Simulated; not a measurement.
```cif
data_structure
_symmetry_space_group_name_H-M 'P 1'
_symmetry_Int_Tables_number 1
_cell_length_a 3.0780
_cell_length_b 3.0780
_cell_length_c 5.2563
_cell_angle_alpha 102.666
_cell_angle_beta 102.666
_cell_angle_gamma 62.732
_cell_volume 42.78
loop_
_atom_site_label
_atom_site_type_symbol
_atom_site_fract_x
_atom_site_fract_y
_atom_site_fract_z
_atom_site_occupancy
Fe1 Fe 0.50000 0.50000 0.50000 1
Fe2 Fe 0.00000 0.00000 0.00000 1
O1 O 0.75000 0.75000 0.25000 1
O2 O 0.25000 0.25000 0.75000 1
```

Space group I4/mmm; a cell that goes back to a database of computed crystals (as listed there, or changed since), not necessarily the ambient phase; computed pressure about −9 GPa in this cell; spin-polarised.

Computed with DFT PBE, scalar-relativistic, plane waves, PAW.

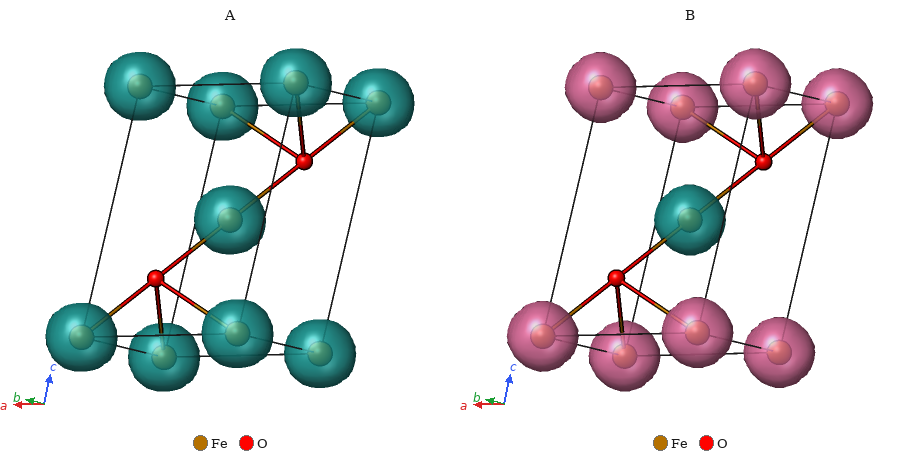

FeO. Spin density of two self-consistent states of the same cell, at +0.6 (teal) and −0.6 e/Å³ (pink).

The density is the valence pseudo-density of a PAW calculation; it isn't the true density close to the nuclei.

Which magnetic state is the more stable, and how do they differ?

Answer. State A: parallel main moments (a ferromagnetic arrangement) in this solution; Fe: +3.4 μB (×2) in one cell of 4 atoms, with smaller moments on O (up to +0.31 μB). State B: antiferromagnetic in this solution, which needn't be the ground state, with some nearest magnetic neighbours parallel and some opposed; Fe: +3.3 μB and −3.3 μB in one cell of 4 atoms. State A lies lower by 23 meV per atom.

Time and hardware: of two timed runs behind this (PBE single point; inputs of 4 atoms), the shorter took 69 s of wall time and the longer 97 s, on one thread of Intel Xeon at 2.6 GHz (Ice Lake). Launch command: `dft run input.yaml --threads 1 --pin off --max-ram 2560MiB --backend cpu --events-out ev --progress --plain --runs-dir out`. The hosts were shared, and the program was a development build.
